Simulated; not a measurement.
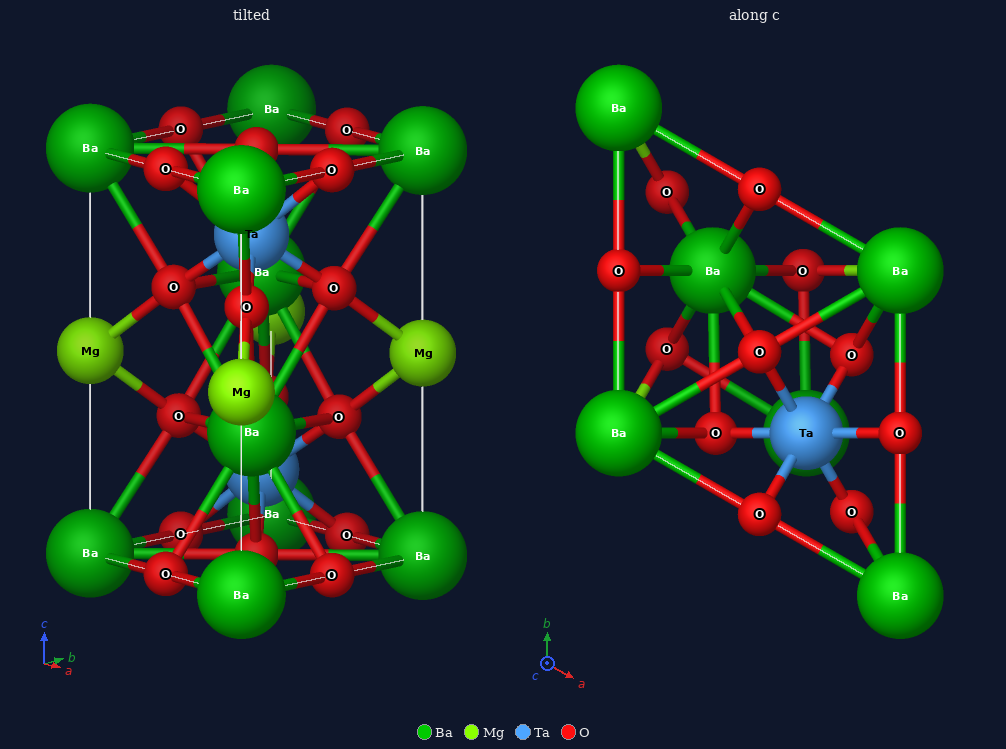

Drawn in the ball-and-stick manner and seen slightly off an axis and along the c axis. One conventional unit cell is framed, with atoms on its boundary repeated. Cell: a = 5.843 Å, b = 5.843 Å, c = 7.179 Å, α = 90.00°, β = 90.00°, γ = 120.00°.

What can be read from this drawing?

The formula is Ba3MgTa2O9. Its lattice is primitive hexagonal, its space group P-3m1 (No. 164). The cell comprises 1 formula unit: 3 Ba, 1 Mg, 2 Ta, 9 O. Ba is linked to twelve O in a cuboctahedral arrangement at about 2.9 Å. Each Mg has six O in an octahedral arrangement at about 2.2 Å. The coordination shell of Ta holds six O in a distorted octahedral arrangement at about 1.9 to 2.1 Å. O takes two kinds of site: 6i with four Ba, one Mg and one Ta in a distorted octahedral arrangement (about 2.9 Å to Ba, 2.2 Å to Mg, 1.9 Å to Ta); 3e with four Ba and two Ta in a distorted octahedral arrangement (about 2.9 Å to Ba, 2.1 Å to Ta). The bonds build a three-dimensional framework.

The cell started as a structure listed in the Materials Project. The atoms were relaxed in a fixed cell with DFT, PBE, plane-wave PAW, scalar-relativistic, frozen cores.

The run behind this (15 atoms in its input) needed 15 s of wall time on one thread of AMD EPYC 9R45 (Zen 5), with a peak memory of 0.63 GiB. The command was `dft run input.yaml --threads 1 --pin off --max-ram 3072MiB --backend cpu --events-out ev --progress --plain --runs-dir out`. The host was shared, so the time is rough. The program was a development build.
